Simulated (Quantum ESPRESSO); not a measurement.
**Run report: BaTiO₃, single-point calculation (part 1 of 2)**

- system: BaTiO₃ (5 atoms in the cell)
- method: Kohn-Sham DFT of a periodic cell, PBEsol, GBRV 1.5 PBEsol, no spin polarisation (Quantum ESPRESSO 7.5)

The structure derives from an entry of the Crystallography Open Database.

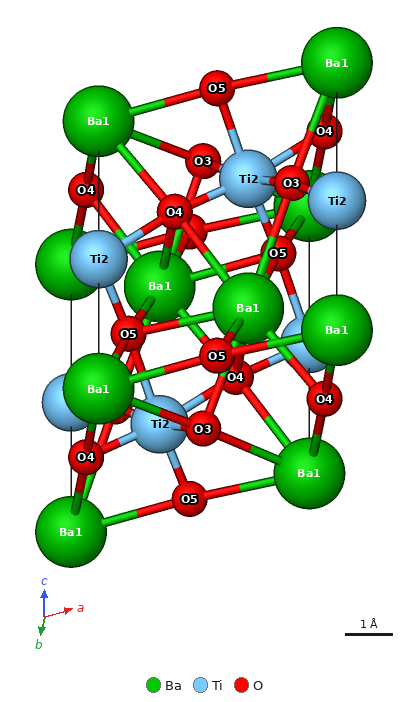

*The structure as given in the input (ball-and-stick view of the cell 3 times as large as that of the calculation, set on its symmetry axes, seen at an oblique angle; atoms are numbered from 1 in the order of the input).*

**Key numbers**

| quantity | value |
| --- | --- |
| outcome | converged |
| space group (tolerance 0.01 Å) | R3m (160) |
| electrons treated | 40 |
| free energy | −3901.2834 eV |
| Fermi energy | 11.335 eV |
| gap on the k-point mesh | 2.44 eV |
| pressure | −0.21 GPa |
| largest force (length of the vector) | 0.130 eV/Å |
| hardware | 2 threads of Arm Neoverse V1, 24 GiB of memory available, shared host |
| wall time | 39 s (CPU time 74 s) |
| peak memory | 0.48 GiB |

**Notes**

Notes on the run: negative rho.

**The input**
```
&CONTROL
  calculation = 'scf'
  prefix = 'pwscf'
  outdir = './tmp'
  pseudo_dir = './pseudo'
  tprnfor = .true.
  tstress = .true.
  disk_io = 'low'
/
&SYSTEM
  ibrav = 0
  celldm(1) = 8
  nat = 5
  ntyp = 3
  ecutwfc = 45
  ecutrho = 360
  nbnd = 28
  occupations = 'smearing'
  smearing = 'fd'
  degauss = 0.00367493
/
&ELECTRONS
  conv_thr = 1d-09
  electron_maxstep = 120
  mixing_beta = 0.5
/
ATOMIC_SPECIES
Ba   137.3270 ba_pbesol_v1.uspp.F.UPF
Ti    47.8670 ti_pbesol_v1.4.uspp.F.UPF
O     15.9990 o_pbesol_v1.2.uspp.F.UPF
CELL_PARAMETERS alat
  0.6678685679735   0.3855940974892   0.5476410939078
 -0.6678685679735   0.3855940974892   0.5476410939078
  0.0000000000000  -0.7711881950020   0.5476410939078
ATOMIC_POSITIONS crystal
Ba     0.0000000000    0.0000000000    0.0000000000
Ti     0.4845000000    0.4845000000    0.4845000000
O      0.5086000000    0.0175000000    0.5086000000
O      0.0175000000    0.5086000000    0.5086000000
O      0.5086000000    0.5086000000    0.0175000000
K_POINTS automatic
7 7 7 0 0 0
```

**File pp_density.in**
```
&INPUTPP
  prefix = 'pwscf'
  outdir = './tmp'
  filplot = 'density.dat'
  plot_num = 0
/
&PLOT
  nfile = 1
  filepp(1) = 'density.dat'
  iflag = 3
  output_format = 6
  fileout = 'density.cube'
/
```

**File pp_potential.in**
```
&INPUTPP
  prefix = 'pwscf'
  outdir = './tmp'
  filplot = 'potential.dat'
  plot_num = 11
/
&PLOT
  nfile = 1
  filepp(1) = 'potential.dat'
  iflag = 3
  output_format = 6
  fileout = 'potential.cube'
/
```

Run as:
```bash
OMP_NUM_THREADS=1 mpirun -n 2 pw.x -nk 2 -in pw.in > pw.out
OMP_NUM_THREADS=1 mpirun -n 1 pp.x -in pp_density.in > pp_density.out
OMP_NUM_THREADS=1 mpirun -n 1 pp.x -in pp_potential.in > pp_potential.out
```

**Output**
```
This program is part of the open-source Quantum ESPRESSO suite
     for quantum simulation of materials; please cite
         "P. Giannozzi et al., J. Phys.:Condens. Matter 21 395502 (2009);
         "P. Giannozzi et al., J. Phys.:Condens. Matter 29 465901 (2017);
         "P. Giannozzi et al., J. Chem. Phys. 152 154105 (2020);
          URL
     in publications or presentations arising from this work. More details at

     Message from routine setup:
     using ibrav=0 with symmetry is DISCOURAGED, use correct ibrav instead

     K-points division:     npool     =       2
     Subspace diagonalization in iterative solution of the eigenvalue problem:
     a serial algorithm will be used

     G-vector sticks info
     --------------------
     sticks:   dense  smooth     PW     G-vecs:    dense   smooth      PW
     Sum        1641     825    241                49917    17659    2909

     Using Slab Decomposition

     bravais-lattice index     =            0
     lattice parameter (alat)  =       8.0000  a.u.
     unit-cell volume          =     433.2501 (a.u.)^3
     number of atoms/cell      =            5
     number of atomic types    =            3
     number of electrons       =        40.00
     number of Kohn-Sham states=           28
     kinetic-energy cutoff     =      45.0000  Ry
     charge density cutoff     =     360.0000  Ry
     scf convergence threshold =      1.0E-09
     mixing beta               =       0.5000
     number of iterations used =            8  plain     mixing
     Exchange-correlation= SLA  PW   PSX  PSC
                           (   1   4  10   8   0   0   0)

     celldm(1)=   8.000000  celldm(2)=   0.000000  celldm(3)=   0.000000
     celldm(4)=   0.000000  celldm(5)=   0.000000  celldm(6)=   0.000000

     crystal axes: (cart. coord. in units of alat)
               a(1) = (   0.667869   0.385594   0.547641 )
               a(2) = (  -0.667869   0.385594   0.547641 )
               a(3) = (   0.000000  -0.771188   0.547641 )

     reciprocal axes: (cart. coord. in units 2 pi/alat)
               b(1) = (  0.748650  0.432233  0.608671 )
               b(2) = ( -0.748650  0.432233  0.608671 )
               b(3) = (  0.000000 -0.864467  0.608671 )

     PseudoPot. # 1 for Ba read from file:
     ba_pbesol_v1.uspp.F.UPF
     Pseudo is Ultrasoft + core correction, Zval = 10.0
     Generated by new atomic code, or converted to UPF format
     Using radial grid of  907 points,  7 beta functions with:
                l(1) =   0
                l(2) =   0
                l(3) =   1
                l(4) =   1
                l(5) =   2
                l(6) =   2
                l(7) =   3
     Q(r) pseudized with  6 coefficients,  rinner =    1.700   1.700   1.700
                                                       1.700   1.700   1.700
                                                       1.700

     PseudoPot. # 2 for Ti read from file:
     ti_pbesol_v1.4.uspp.F.UPF
     Pseudo is Ultrasoft + core correction, Zval = 12.0
     Generated by new atomic code, or converted to UPF format
     Using radial grid of  851 points,  6 beta functions with:
                l(1) =   0
                l(2) =   0
                l(3) =   1
                l(4) =   1
                l(5) =   2
                l(6) =   2
     Q(r) pseudized with  6 coefficients,  rinner =    1.000   1.000   1.000
                                                       1.000   1.000

     PseudoPot. # 3 for O  read from file:
     o_pbesol_v1.2.uspp.F.UPF
     Pseudo is Ultrasoft + core correction, Zval =  6.0
     Generated by new atomic code, or converted to UPF format
     Using radial grid of  737 points,  5 beta functions with:
                l(1) =   0
                l(2) =   0
                l(3) =   1
                l(4) =   1
                l(5) =   2
     Q(r) pseudized with  8 coefficients,  rinner =    0.900   0.900   0.900
                                                       0.900   0.900

     atomic species   valence    mass     pseudopotential
     Ba               10.00   137.32700     Ba( 1.00)
     Ti               12.00    47.86700     Ti( 1.00)
     O                 6.00    15.99900     O ( 1.00)

      6 Sym. Ops. (no inversion) found

   Cartesian axes

     site n.     atom                  positions (alat units)
         1        Ba     tau(   1) = (   0.0000000   0.0000000   0.0000000  )
         2        Ti     tau(   2) = (  -0.0000000  -0.0000000   0.7959963  )
         3        O      tau(   3) = (   0.3279903  -0.1893653   0.5666442  )
         4        O      tau(   4) = (  -0.3279903  -0.1893653   0.5666442  )
         5        O      tau(   5) = (   0.0000000   0.3787305   0.5666442  )

     number of k points=    44  Fermi-Dirac smearing, width (Ry)=  0.0037
                       cart. coord. in units 2pi/alat
        k(    1) = (   0.0000000   0.0000000   0.0000000), wk =   0.0058309
        k(    2) = (   0.0000000  -0.1234953   0.0869530), wk =   0.0349854
        k(    3) = (   0.0000000  -0.2469905   0.1739060), wk =   0.0349854
        k(    4) = (   0.0000000  -0.3704858   0.2608591), wk =   0.0349854
        k(    5) = (  -0.1069500  -0.0617476   0.1739060), wk =   0.0349854
        k(    6) = (  -0.1069500  -0.1852429   0.2608591), wk =   0.0699708
        k(    7) = (  -0.1069500  -0.3087382   0.3478121), wk =   0.0699708
        k(    8) = (  -0.1069500   0.4322334  -0.1739060), wk =   0.0699708
        k(    9) = (  -0.1069500   0.3087382  -0.0869530), wk =   0.0699708
        k(   10) = (  -0.1069500   0.1852429   0.0000000), wk =   0.0349854
        k(   11) = (  -0.2139001  -0.1234953   0.3478121), wk =   0.0349854
        k(   12) = (  -0.2139001  -0.2469905   0.4347651), wk =   0.0699708
        k(   13) = (  -0.2139001   0.4939811  -0.0869530), wk =   0.0699708
        k(   14) = (  -0.2139001   0.3704858   0.0000000), wk =   0.0349854
        k(   15) = (  -0.3208501  -0.1852429   0.5217181), wk =   0.0349854
        k(   16) = (  -0.3208501   0.5557287   0.0000000), wk =   0.0349854
        k(   17) = (   0.0000000  -0.0000000   0.2608591), wk =   0.0116618
        k(   18) = (   0.0000000  -0.1234953   0.3478121), wk =   0.0349854
        k(   19) = (   0.0000000  -0.2469905   0.4347651), wk =   0.0349854
        k(   20) = (   0.0000000   0.4939811  -0.0869530), wk =   0.0349854
        k(   21) = (   0.0000000   0.3704858   0.0000000), wk =   0.0349854
        k(   22) = (   0.0000000   0.2469905   0.0869530), wk =   0.0349854
        k(   23) = (  -0.1069500  -0.0617476   0.4347651), wk =   0.0349854
        k(   24) = (  -0.1069500  -0.1852429   0.5217181), wk =   0.0699708
        k(   25) = (  -0.1069500   0.5557287   0.0000000), wk =   0.0699708
        k(   26) = (  -0.1069500   0.4322334   0.0869530), wk =   0.0699708
        k(   27) = (  -0.1069500   0.3087382   0.1739060), wk =   0.0699708
        k(   28) = (  -0.2139001  -0.1234953   0.6086711), wk =   0.0349854
        k(   29) = (  -0.2139001   0.6174764   0.0869530), wk =   0.0699708
        k(   30) = (  -0.2139001   0.4939811   0.1739060), wk =   0.0699708
        k(   31) = (  -0.2139001   0.3704858   0.2608591), wk =   0.0699708
        k(   32) = (   0.4278002   0.2469905  -0.4347651), wk =   0.0349854
        k(   33) = (   0.4278002   0.1234953  -0.3478121), wk =   0.0699708
        k(   34) = (   0.3208501   0.1852429  -0.2608591), wk =   0.0349854
        k(   35) = (   0.0000000  -0.0000000   0.5217181), wk =   0.0116618
        k(   36) = (   0.0000000  -0.1234953   0.6086711), wk =   0.0349854
        k(   37) = (   0.0000000   0.6174764   0.0869530), wk =   0.0349854
        k(   38) = (   0.0000000   0.4939811   0.1739060), wk =   0.0349854
        k(   39) = (  -0.1069500  -0.0617476   0.6956242), wk =   0.0349854
        k(   40) = (  -0.1069500   0.6792240   0.1739060), wk =   0.0699708
        k(   41) = (  -0.1069500   0.5557287   0.2608591), wk =   0.0699708
        k(   42) = (   0.5347502   0.3087382  -0.3478121), wk =   0.0349854
        k(   43) = (  -0.0000000  -0.0000000   0.7825772), wk =   0.0116618
        k(   44) = (  -0.0000000   0.7409716   0.2608591), wk =   0.0349854

     Dense  grid:    49917 G-vectors     FFT dimensions: (  45,  45,  45)

     Smooth grid:    17659 G-vectors     FFT dimensions: (  36,  36,  36)

     Check: negative core charge=   -0.000006

     Initial potential from superposition of free atoms

     starting charge      38.9861, renormalised to      40.0000

     negative rho (up, down):  9.914E-02 0.000E+00
     Starting wfcs are   35 randomized atomic wfcs

     Self-consistent Calculation

     iteration #  1     ecut=    45.00 Ry     beta= 0.50
     Davidson diagonalization with overlap
     ethr =  1.00E-02,  avg # of iterations =  2.0

     negative rho (up, down):  9.377E-02 0.000E+00

     total energy              =    -286.46401940 Ry
     estimated scf accuracy    <       0.66955033 Ry

     iteration #  2     ecut=    45.00 Ry     beta= 0.50
     Davidson diagonalization with overlap
     ethr =  1.67E-03,  avg # of iterations =  2.0

     negative rho (up, down):  9.210E-02 0.000E+00

     total energy              =    -286.37653865 Ry
     estimated scf accuracy    <       2.02794937 Ry

     iteration #  3     ecut=    45.00 Ry     beta= 0.50
     Davidson diagonalization with overlap
     ethr =  1.67E-03,  avg # of iterations =  2.0

     negative rho (up, down):  9.060E-02 0.000E+00

     total energy              =    -286.73535558 Ry
     estimated scf accuracy    <       0.07867544 Ry

     iteration #  4     ecut=    45.00 Ry     beta= 0.50
     Davidson diagonalization with overlap
     ethr =  1.97E-04,  avg # of iterations =  1.8

     negative rho (up, down):  8.866E-02 0.000E+00

     total energy              =    -286.73615229 Ry
     estimated scf accuracy    <       0.01403156 Ry

     iteration #  5     ecut=    45.00 Ry     beta= 0.50
     Davidson diagonalization with overlap
     ethr =  3.51E-05,  avg # of iterations =  3.9

     negative rho (up, down):  8.851E-02 0.000E+00

     total energy              =    -286.73880294 Ry
     estimated scf accuracy    <       0.00098963 Ry

     iteration #  6     ecut=    45.00 Ry     beta= 0.50
     Davidson diagonalization with overlap
     ethr =  2.47E-06,  avg # of iterations =  5.8

     negative rho (up, down):  8.840E-02 0.000E+00

     total energy              =    -286.73903431 Ry
     estimated scf accuracy    <       0.00008337 Ry

     iteration #  7     ecut=    45.00 Ry     beta= 0.50
     Davidson diagonalization with overlap
     ethr =  2.08E-07,  avg # of iterations =  1.0

     negative rho (up, down):  8.840E-02 0.000E+00

     total energy              =    -286.73904276 Ry
     estimated scf accuracy    <       0.00000210 Ry

     iteration #  8     ecut=    45.00 Ry     beta= 0.50
     Davidson diagonalization with overlap
     ethr =  5.25E-09,  avg # of iterations =  2.1

     negative rho (up, down):  8.840E-02 0.000E+00

     total energy              =    -286.73904340 Ry
     estimated scf accuracy    <       0.00000012 Ry

     iteration #  9     ecut=    45.00 Ry     beta= 0.50
     Davidson diagonalization with overlap
     ethr =  3.08E-10,  avg # of iterations =  2.0

     negative rho (up, down):  8.840E-02 0.000E+00

     total energy              =    -286.73904337 Ry
     estimated scf accuracy    <       0.00000010 Ry

     iteration # 10     ecut=    45.00 Ry     beta= 0.50
     Davidson diagonalization with overlap
     ethr =  2.57E-10,  avg # of iterations =  1.0

     negative rho (up, down):  8.840E-02 0.000E+00

     End of self-consistent calculation

          k = 0.0000 0.0000 0.0000 (  2205 PWs)   bands (ev):

   -45.7828 -22.1708 -22.1708 -22.1639 -14.4332  -6.5096  -5.8226  -5.8226
     0.3740   0.3740   0.3769   7.9670   7.9688   7.9688   8.8437   8.8437
     9.0825   9.6622   9.8007   9.8007  12.5551  12.5551  12.7054  14.7511
    14.7511  15.2126  15.2126  17.4291

          k = 0.0000-0.1235 0.0870 (  2202 PWs)   bands (ev):

   -45.7826 -22.1793 -22.1703 -22.1650 -14.4105  -6.5236  -5.8152  -5.8076
     0.4050   0.4073   0.4573   7.6215   7.9072   7.9161   8.6213   8.6505
     8.9523   9.3339   9.7100   9.7390  12.5926  12.8666  12.8668  14.7484
    15.2336  15.5842  15.5946  17.9211

          k = 0.0000-0.2470 0.1739 (  2208 PWs)   bands (ev):

   -45.7823 -22.2013 -22.1694 -22.1645 -14.3588  -6.6185  -5.7986  -5.6967
     0.4767   0.4809   0.6394   6.8964   7.7046   7.7200   8.2896   8.3468
     8.6736   8.8302   9.4531   9.5194  12.6632  13.4233  13.5151  14.7390
    15.9634  16.4271  16.5655  18.6094

          k = 0.0000-0.3705 0.2609 (  2207 PWs)   bands (ev):

   -45.7821 -22.2191 -22.1686 -22.1638 -14.3164  -6.7304  -5.7851  -5.5580
     0.5366   0.5427   0.7839   6.3509   7.4943   7.5083   8.0920   8.1169
     8.5073   8.5667   9.2542   9.3806  12.7122  13.9216  14.0177  14.7185
    16.3583  17.1582  17.5898  18.4940

          k =-0.1070-0.0617 0.1739 (  2196 PWs)   bands (ev):

   -45.7825 -22.1801 -22.1772 -22.1665 -14.3896  -6.5123  -5.8147  -5.7980
     0.3684   0.4390   0.5590   7.4353   7.7394   7.8764   8.2625   8.4962
     8.9957   9.0919   9.6309   9.6753  12.8363  12.8873  13.0539  14.9821
    15.4912  15.9137  15.9669  18.1852

          k =-0.1070-0.1852 0.2609 (  2205 PWs)   bands (ev):

   -45.7822 -22.2007 -22.1774 -22.1659 -14.3414  -6.5554  -5.7909  -5.7211
     0.4069   0.5151   0.6653   6.8318   7.5137   7.7127   7.7825   8.2214
     8.6269   9.0345   9.3852   9.5320  12.9009  13.4614  13.5521  15.0417
    16.2057  16.6586  16.9196  18.8386

          k =-0.1070-0.3087 0.3478 (  2204 PWs)   bands (ev):

   -45.7819 -22.2184 -22.1765 -22.1652 -14.3017  -6.6383  -5.7711  -5.6006
     0.4823   0.5799   0.7029   6.3202   7.3156   7.4961   7.5147   8.0826
     8.5407   8.9295   9.2174   9.3437  12.9370  13.9347  14.0266  15.0296
    16.6227  17.3426  17.9408  18.7811

          k =-0.1070 0.4322-0.1739 (  2203 PWs)   bands (ev):

   -45.7819 -22.2185 -22.1765 -22.1652 -14.3015  -6.6393  -5.7714  -5.6006
     0.4790   0.5794   0.7115   6.3069   7.2438   7.4951   7.6014   8.0888
     8.5627   8.8817   9.2146   9.3712  12.9293  13.9180  14.0261  15.0310
    16.6292  17.3380  17.9442  18.7875

          k =-0.1070 0.3087-0.0870 (  2207 PWs)   bands (ev):

   -45.7822 -22.2009 -22.1773 -22.1659 -14.3409  -6.5578  -5.7920  -5.7205
     0.4044   0.5146   0.6779   6.8077   7.3890   7.7021   7.9322   8.2364
     8.6714   8.9536   9.3995   9.5720  12.8707  13.4267  13.5544  15.0407
    16.2257  16.6420  16.9220  18.8531

          k =-0.1070 0.1852 0.0000 (  2193 PWs)   bands (ev):
```
